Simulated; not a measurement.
Consider AlCo.

Input file:

```
crystal:
  lattice:
    - [2.81940321, 0.0, 0.0]
    - [0.0, 2.81940321, 0.0]
    - [0.0, 0.0, 2.81940321]
  atoms:
    - { symbol: Co, position: [0.5, 0.5, 0.5], spin: 2.0 }
    - { symbol: Al, position: [0.0, 0.0, 0.0] }
hamiltonian:
  xc: r2scan
  pseudopotentials: { kind: paw }
magnetization:
  spin_polarized: true
kpoints:
  mp_grid: { grid: [9, 9, 9] }
scf:
  occupations: { method: fermi_dirac, width: 0.05 }
output:
  forces: true
  stress: true
  eigenvalues: true
  write_density: true
  write_potential: true
  elf: true
  volumetric_format: npy
```

Run with:

```sh
dft run input.yaml --threads 2 --pin off --max-ram 5632MiB --backend cpu --events-out ev --progress --plain --runs-dir out
```

Below, planes, directions and counts refer to the conventional cell (a = 2.82 Å, b = 2.82 Å, c = 2.82 Å, α = 90.00°, β = 90.00°, γ = 90.00°).

Space group Pm-3m; a structure from a database of computed crystals, not necessarily the ambient phase; the program warned that a starting moment wasn't kept; spin-polarised.

The calculation used an electronic-structure code, Kohn-Sham DFT of a periodic cell, r2SCAN, built-in PAW.

What will maps of the valence pseudo-density and electron localisation function show?

Al–Co (2.44 Å): the density is about 0.33 e/Å³ at the midpoint; the ELF is about 0.40 at the midpoint.

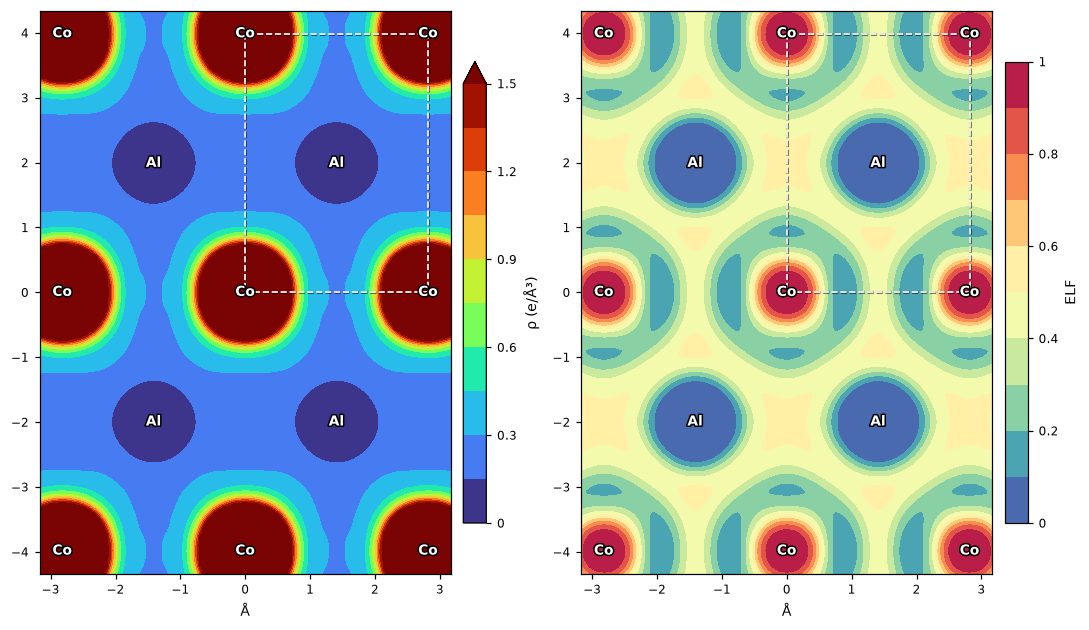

Computed valence pseudo-density and electron localisation function on the (110) plane of the conventional cell, in this order. 

The density is the valence pseudo-density of a PAW calculation; it isn't the true density close to the nuclei.
